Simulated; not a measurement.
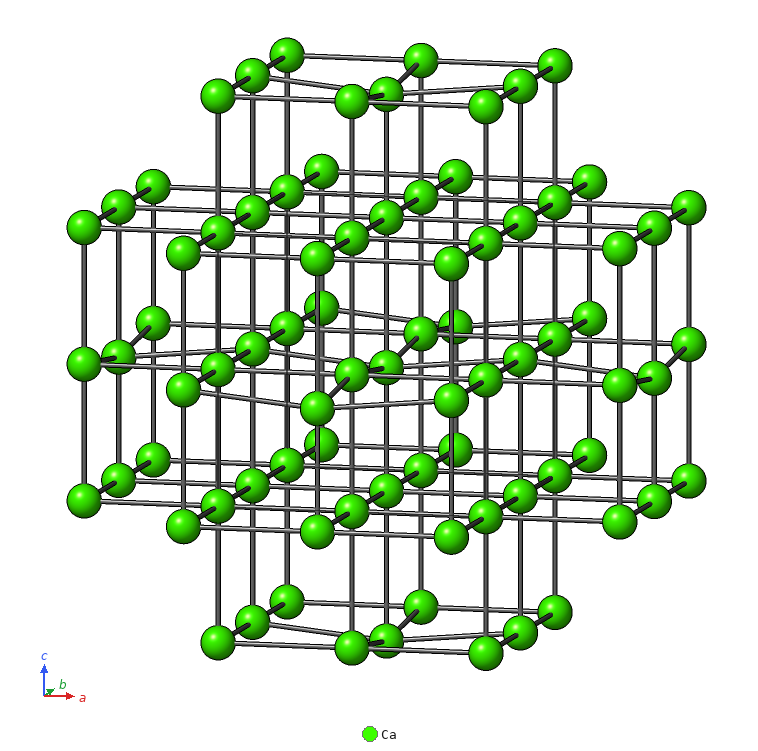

Structure drawing (ball-and-stick), viewed slightly off an axis. The frame is the conventional unit cell; atoms at its boundary are shown with their periodic copies. Atoms of adjacent cells appear where they bond to atoms in the box.

Cell: a = 6.89 Å, b = 6.89 Å, c = 6.89 Å, α = 90.00°, β = 90.00°, γ = 90.00°.

The bonds drawn are Ca–Ca up to 3.86 Å (cut-off distances).

The composition is Ca.

Q: Which space group does it belong to?

A: P4mm (No. 99).

Q: To which atoms is each Ca bonded?

A: Six Ca in a distorted octahedral arrangement at about 3.1 to 3.8 Å.

Q: Is the bonded network molecular, chain-like, layered or three-dimensional?

A: The bonds build a three-dimensional framework.

Origin of the cell: a structure listed in the Materials Project. The cell was then strained or its atoms displaced on purpose. A calculation with the program used it as input.

At this level of theory the cell isn't at rest (force components up to 1.0 eV/Å), so its distances can differ from those at equilibrium, the more so the softer the solid.

Run time: the PBEsol single point behind this (8 atoms in its input) took 2.1 min on one thread (processor not recorded). The program was a development build.
